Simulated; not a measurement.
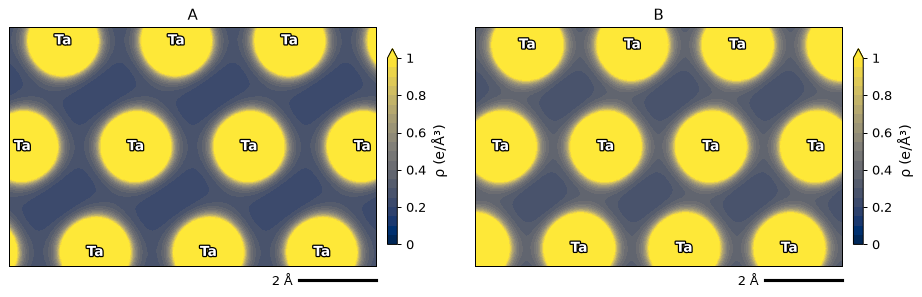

Ta. The valence pseudo-density of two cells that differ in size and shape, on the (101̄) plane of each (indices in the axes of the calculation cell), at one length scale and on one colour scale: A has 18.7 Å³ an atom and B 15.3.

Level of theory: DFT PBE, scalar-relativistic, plane waves, PAW.

In a PAW calculation such maps are meaningful between the atoms, not at the nuclei.

The larger cell:

```
Ta
1.0
    -1.47694    1.65948    1.90841
     1.47694   -1.65948    1.90841
     1.47694    1.65948   -1.90841
Ta
1
Cartesian
  0.0000 0.0000 0.0000
```

The smaller cell: a = 2.717 Å, b = 2.717 Å, c = 2.717 Å, α = 109.50°, β = 104.71°, γ = 114.35°.

Q: What changes from the larger cell to the smaller?

A: From the larger cell to the smaller, the shortest Ta–Ta contact goes from 2.93 to 2.72 Å, and the density at its midpoint from 0.28 to 0.37 e/Å³; the pressure goes from −0.5 to 49 GPa.

PAW datasets: the set soft_1.

Cost: of two timed runs behind this (PBE single point), the shorter took 4.9 s of wall time and the longer 6.3 s, on one thread of AMD EPYC 9R45 (Zen 5). The hosts were shared, and the program was a development build.
